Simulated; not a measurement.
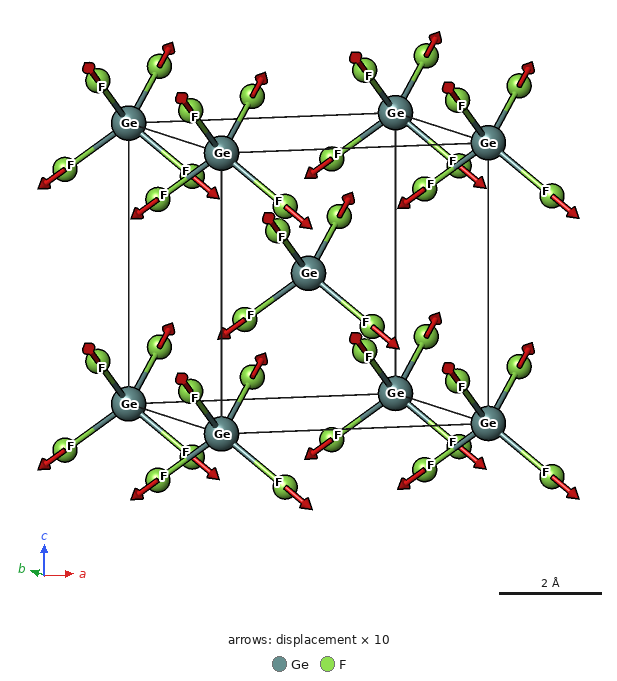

This is a relaxation of crystalline GeF4 (built on the measured structure type). The starting structure is drawn; red arrows show the displacements (the part carried along by the change of the cell is left out), magnified 10 times.

The picture is a ball-and-stick view of the conventional cell (2 times the calculation's cell), seen slightly off an axis. Lengths and directions refer to the drawn axes.

Level of theory: DFT, r2SCAN+rVV10, plane waves, PAW.

Input file:
```yaml
crystal:
  lattice:
    - [-2.7934186471, 2.7934186471, 2.7934186471]
    - [2.7934186471, -2.7934186471, 2.7934186471]
    - [2.7934186471, 2.7934186471, -2.7934186471]
  atoms:
    - { symbol: Ge, position: [0.0, 0.0, 0.0] }
    - { symbol: F, position: [0.3540406497, 0.3540406497, 0.3540406497] }
    - { symbol: F, position: [0.6459593503, 0.0, 0.0] }
    - { symbol: F, position: [0.0, 0.0, 0.6459593503] }
    - { symbol: F, position: [0.0, 0.6459593503, 0.0] }
kpoints:
  mp_grid: { grid: [6, 6, 6] }
hamiltonian:
  xc: r2scan
  dispersion: rvv10
scf:
  occupations: { method: fermi_dirac, width: 0.02 }
relax:
  f_tol: 0.005
  cell: {}
output:
  write_density: true
  write_potential: true
  elf: true
  volumetric_format: npy
```

Command:
```bash
dft run input.yaml --threads 2 --pin off --max-ram 29491MiB --backend cpu --events-out ev --progress --plain --runs-dir out
```

### Which element moves most?

Fluorine: up to 0.075 Å, against 0.000 Å for germanium.

### What did the optimiser do to the structure, and how much energy did it gain?

Over 5 accepted moves (6 points after the start) the energy falls by 19.9 meV per atom. Largest force component: 0.39 eV/Å at the start, 0.0035 eV/Å at the end. The pressure goes from −4.08 to 0.04 GPa. At 1 point the geometry stayed and the basis and grid were re-selected for the new cell (energy shift of 3.2 meV per atom at most each time). The largest moves relative to the cell, 0.075 Å, are those of F2, F3, F4 and F5. F3 goes along [1 −1 −1]. Ge stays in place. The volume changes by −16.1 %, with a = b = c 5.587 → 5.270 Å (−5.7 %). Among the contacts that change: Ge1–F2 1.713 → 1.691 Å. The space group stays I-43m (No. 217). Cost: 44 s on 2 threads of AMD EPYC 7R13 Processor (Zen 3), with other jobs on the host, peak memory 0.78 GiB.
